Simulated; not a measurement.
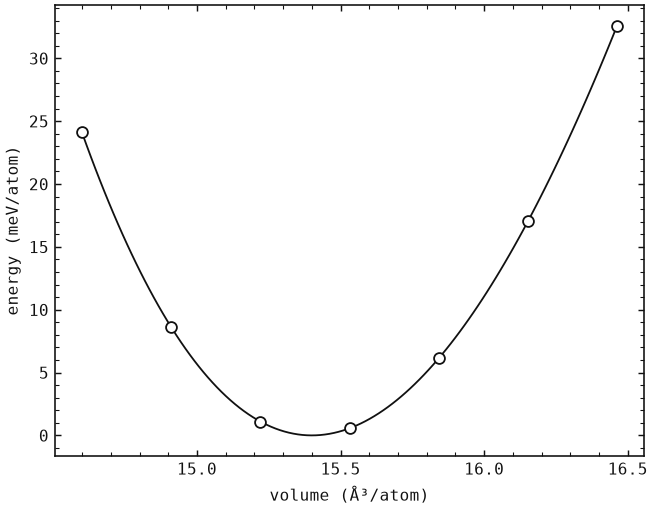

The picture above shows the energy against volume.

Calculation: plane-wave DFT, no spin polarisation; energies at scaled volumes of the given cell, shape and fractions fixed, counted from the fit's minimum, third-order Birch-Murnaghan fit. Level: PBE.

For which of these solids was it computed?
A. C, R-3m (No. 166)
B. GaIr, Pm-3m (No. 221)
C. Pd, P6_3/mmc (No. 194)
D. Ag, R-3m (No. 166)

Answer. C, Pd: energy from 0.57 meV/atom to 32.61 meV/atom, V0 15.4 Å³/atom, B0 165 GPa. The others give: C, energy from 0.00 meV/atom to 30.54 meV/atom, V0 10.91 Å³/atom, B0 223 GPa; GaIr, energy from 0 meV/atom to 141 meV/atom, V0 14.29 Å³/atom, B0 216 GPa; Ag, energy from 0.29 meV/atom to 20.10 meV/atom, V0 17.91 Å³/atom, B0 89.9 GPa.

For Ag, limits of the calculation: the atomic fractions, and in a volume scan the shape, are frozen while scaling, which makes layered, chain and framework solids too stiff.

For C, limits of the calculation: the atomic fractions, and in a volume scan the shape, are frozen while scaling, which makes layered, chain and framework solids too stiff.

For Pd, limits of the calculation: the atomic fractions, and in a volume scan the shape, are frozen while scaling, which makes layered, chain and framework solids too stiff.

Timing: 4 timed runs behind this (PBE equation of state; inputs of 2 to 4 atoms) took 4.5 to 41 s of wall time each, on 1 to 2 threads of various AMD EPYC, Arm Neoverse and Intel Xeon processors. The hosts were shared with other jobs. The program was a development build.
